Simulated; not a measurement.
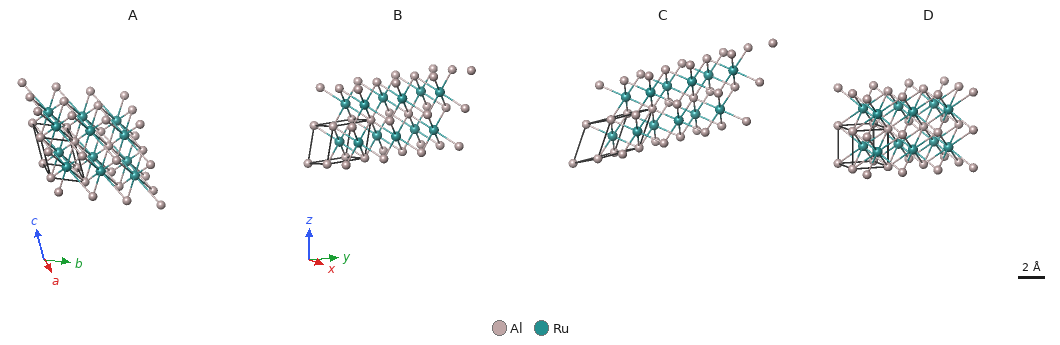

Energy scan for solid AlRu (Pm-3m), in which the ratio of the cell's length along [111] to its lengths across, counted as 1 for the reference, is changed at fixed volume (a trigonal path), with the atoms kept at their fractional coordinates. x, y and z are the Cartesian axes of the input. Style: ball-and-stick. Shown: the cell of the calculation, repeated 2 × 3 × 2 with one cell outlined, slightly off an axis.

Computed with DFT PBE, scalar-relativistic, plane waves, PAW. Set-up: plane-wave cutoff 420 eV; k-point mesh 18 × 18 × 18; occupations gaussian; smearing width 0.15 eV; no spin polarisation. Energies (free energies at the smearing named) are counted from the cell as listed in its source, which wasn't relaxed.

Q: Order these geometries by energy, lowest first.

A: Lowest first: D (the relative ratio 1.00, 0 meV/atom), B (the relative ratio 1.41, 470 meV/atom), C (the relative ratio 2.00, 948 meV/atom), A (the relative ratio 0.50, 7960 meV/atom). Over the whole scan: of the computed points the lowest is at the relative ratio 1.00, 0 meV/atom. The end points stand at 7960 meV/atom (0.50) and 948 meV/atom (2.00). The unrelaxed reference is under a pressure of 2.6 GPa. The distortion takes the space group from Pm-3m to R-3m, except for Fm-3m at 2.00. At the relative ratio 2.00 the cell of the drawing goes a 2.992 → 3.358 Å, b 2.992 → 3.358 Å, c 2.992 → 3.358 Å, α 90.0° → 60.0°, β 90.0° → 60.0°, γ 90.0° → 60.0°.

Timing: 11 of the runs behind this (PBE single point; inputs of 2 atoms) took 2.4 to 9.2 s of wall time each (median 7 s), on one thread of Intel Xeon Platinum 8488C (Sapphire Rapids) or Intel Xeon at 2.7 GHz. Launch command: `dft run input.yaml --threads 1 --pin off --max-ram 2560MiB --backend cpu --events-out ev --progress --plain --runs-dir out`. The hosts were shared, so the times are rough. The program was a development build.
